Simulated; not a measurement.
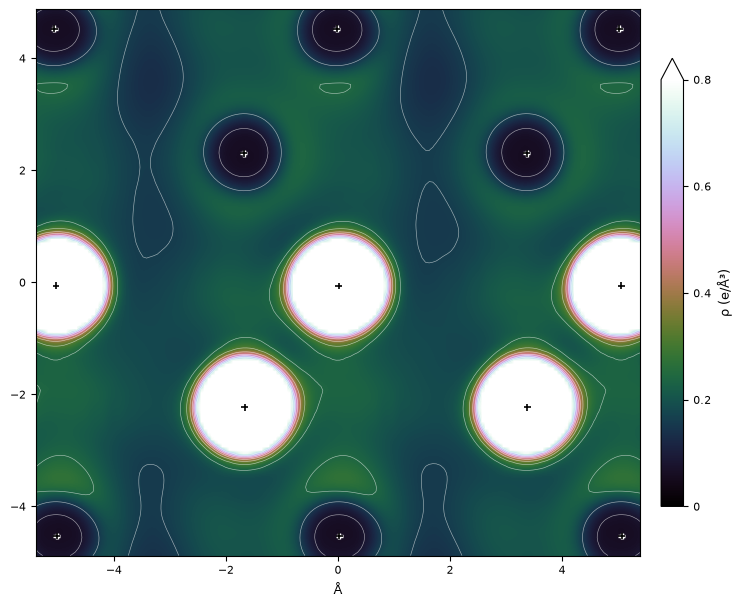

The valence charge density (pseudo) on a plane through atoms (crosses mark nuclei in the plane).

Theory: DFT r2SCAN, scalar-relativistic, plane waves, PAW.

Candidates:
A. FeCO₃, a = 4.74 Å, b = 4.74 Å, c = 14.82 Å, α = 90.00°, β = 90.00°, γ = 120.00°. Space group R-3c; the program warned that a lower state may break the symmetry and this state isn't the lowest known; spin-polarised.
B. TiAl, a = 10.09 Å, b = 5.74 Å, c = 9.06 Å, α = 90.00°, β = 90.28°, γ = 90.00°. Space group Cm; a generated structure, not necessarily the stable one; computed without spin polarisation.

**Which system is this?**

Candidate B: TiAl on the (010) plane of the conventional cell, which holds Al and Ti. Ti–Ti (2.74 Å): ρ at the midpoint is about 0.2 e/Å³. Al–Al (2.77 Å): ρ at the midpoint is about 0.23 e/Å³.

Run times: of two timed runs behind this (r2SCAN single point), the shorter needed 1.9 min of wall time and the longer 4.3 min, on 2 to 4 threads of AMD EPYC 9R45 (Zen 5) or Intel Xeon Platinum 8259CL (Skylake/Cascade Lake). Shared hosts; development build.
